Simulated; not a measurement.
Si$_{13}$Ge$_{2}$ (cell with a defect)

The calculation's input:

```
crystal:
  lattice:
    - [-5.5004981341, 5.5004981341, 0.0]
    - [0.0, 5.5004981341, -5.5004981341]
    - [-5.5004981341, 0.0, -5.5004981341]
  atoms:
    - { symbol: Si, position: [0.1264522, 0.1264522, 0.6206433999] }
    - { symbol: Si, position: [0.0, 0.5, 0.0] }
    - { symbol: Si, position: [0.5, 0.0, 0.5] }
    - { symbol: Si, position: [0.0, 0.5, 0.5] }
    - { symbol: Si, position: [0.5, 0.0, 0.0] }
    - { symbol: Si, position: [0.5088040083, 0.5088040083, 0.0449509796] }
    - { symbol: Si, position: [0.0, 0.0, 0.5] }
    - { symbol: Si, position: [0.6264522, 0.6264522, 0.6264522] }
    - { symbol: Si, position: [0.1264522, 0.1264522, 0.1264522] }
    - { symbol: Si, position: [0.6264522, 0.1206433999, 0.6264522] }
    - { symbol: Si, position: [0.1264522, 0.6206433999, 0.1264522] }
    - { symbol: Si, position: [0.1206433999, 0.6264522, 0.6264522] }
    - { symbol: Si, position: [0.6206433999, 0.1264522, 0.1264522] }
    - { symbol: Ge, position: [0.0, 0.0, 0.0] }
    - { symbol: Ge, position: [0.5, 0.5, 0.5] }
basis:
  ecutwfc: 420
kpoints:
  mp_grid: { grid: [4, 4, 4] }
hamiltonian:
  xc: pbe
  pseudopotentials: { kind: paw, paw: { folder: soft_1 } }
scf:
  occupations: { method: gaussian, width: 0.05 }
output:
  forces: true
  stress: true
  eigenvalues: true
  write_density: true
  write_potential: true
  elf: true
  volumetric_format: npy
```

Run with:

```sh
dft run input.yaml --threads 4 --pin off --max-ram 8192MiB --backend cpu --events-out ev --progress --plain --runs-dir out
```

A point of a scan over the structure, not its minimum; changed on purpose from its base cell (Si vacancy; atom 6 moved 0.167 of the way to it and -0.167 A across, host rigid); not relaxed (largest force 1.3 eV/Å); computed pressure about −2 GPa in this cell; PAW files of the earlier set (soft_1).

The calculation used an electronic-structure code, DFT PBE, scalar-relativistic, plane waves, PAW.

Predict the valence pseudo-density and electron localisation function between the atoms.

Si–Si (2.37 Å): ρ at the midpoint is about 0.56 e/Å³; the ELF peaks at about 0.95 between the atoms.
Si–Ge (2.41 Å): ρ at the midpoint is about 0.52 e/Å³; the ELF peaks at about 0.90 between the atoms.

Does the calculation give a band gap?

It has no gap at the Fermi level in this calculation.

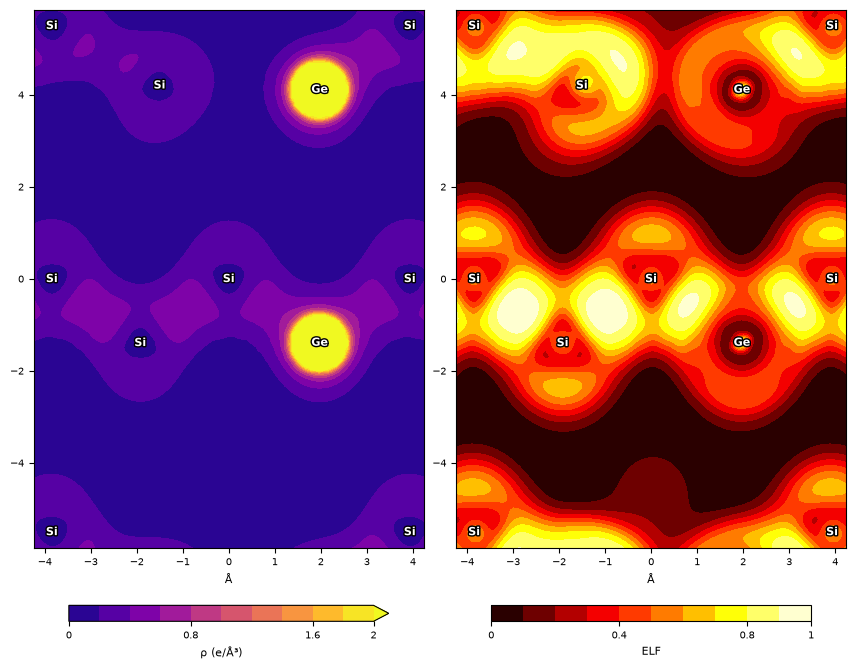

Computed valence pseudo-density and electron localisation function on the (11̄0) plane of the calculation cell, in this order. 

Core electrons are frozen (PAW), and the valence fields are smoothed inside the atomic spheres.

A run of the PBE single point behind this (15 atoms in its input) needed 17 s of wall time on 4 threads of Arm Neoverse V1, with a peak memory of 0.93 GiB. The machine was shared, so the time is rough. The program was a development build.
